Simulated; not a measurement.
Take the following structure.

```cif
data_structure
_symmetry_space_group_name_H-M 'F m -3 m'
_symmetry_Int_Tables_number 225
_cell_length_a 4.0447
_cell_length_b 4.0447
_cell_length_c 4.0447
_cell_angle_alpha 90.000
_cell_angle_beta 90.000
_cell_angle_gamma 90.000
_cell_volume 66.17
loop_
_atom_site_label
_atom_site_type_symbol
_atom_site_symmetry_multiplicity
_atom_site_Wyckoff_symbol
_atom_site_fract_x
_atom_site_fract_y
_atom_site_fract_z
_atom_site_occupancy
Mg1 Mg 4 a 0.00000 0.00000 0.00000 1
O1 O 4 b 0.50000 0.00000 0.00000 1
```

### What does this file describe?

Chemical formula MgO. It belongs to space group Fm-3m (No. 225) and has a face-centred cubic lattice. Prototype: rock salt (NaCl type). Cell content 4 Mg, 4 O; Z = 4. About every Mg there are six O in an octahedral arrangement at 2.02 Å. About every O there are six Mg in an octahedral arrangement at 2.02 Å. The bonds build a three-dimensional framework.

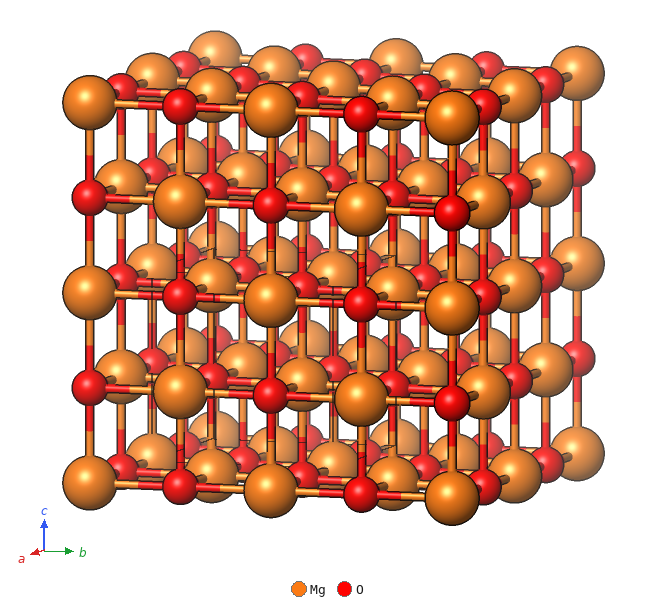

Crystal structure, ball-and-stick style, seen slightly off an axis. Solid lines give the conventional unit cell, repeated here 2×2×2 times.

Its origin is a measured structure from the Crystallography Open Database. The cell was then strained or its atoms displaced on purpose. It went into a calculation with the program.

Time and hardware: the PBEsol phonon run behind this took 5.9 s of wall time on one thread of Intel Xeon Platinum 8488C (Sapphire Rapids), with a peak memory of 0.42 GiB. Launch command: `dft run input.yaml --threads 1 --pin off --max-ram 3072MiB --backend cpu --events-out ev --progress --plain --runs-dir out`. The host was shared, so the time is rough. The program was a development build.
